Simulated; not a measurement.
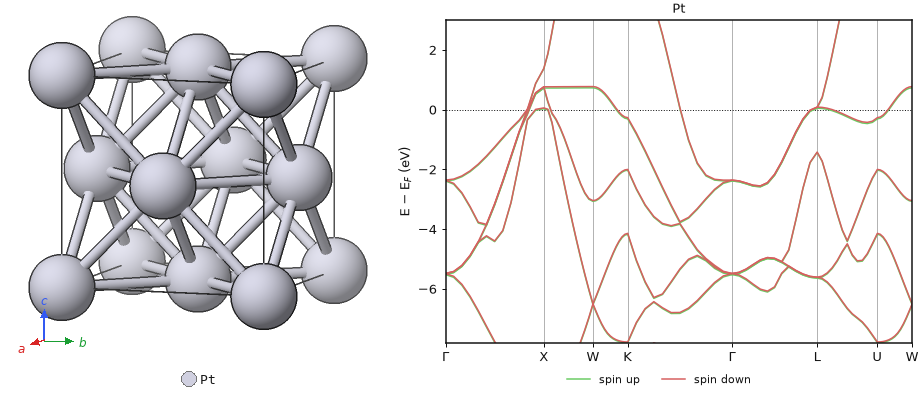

Band structure of fcc Pt, space group Fm-3m, 1 atom in the primitive cell, volume scaled by a factor 0.8 (cubic a = 3.641 Å), beside the structure. Method: LDA, all-electron LAPW, inner shells corrected to Dirac's equation, collinear spin, random start that ends with little or no moment, no spin-orbit coupling, 12×12×12 k mesh in the self-consistent step, cold smearing of 0.05 eV. Energies are counted from the Fermi level. The path runs straight from each named point to the next.

A metal: bands cross the Fermi level along this path. Bands cross the Fermi level on every line of the path.

Spin-orbit coupling is left out, which matters for Pt. The cell is at 105 GPa in this functional. Bands are joined in order of energy, so crossings between the computed points show as kinks or gaps.

Cost: the run behind this took 64 s (wall time) on one thread of Intel Xeon Platinum 8488C (Sapphire Rapids), with a peak memory of 0.56 GiB. The host was shared with other jobs. The program was a development build.
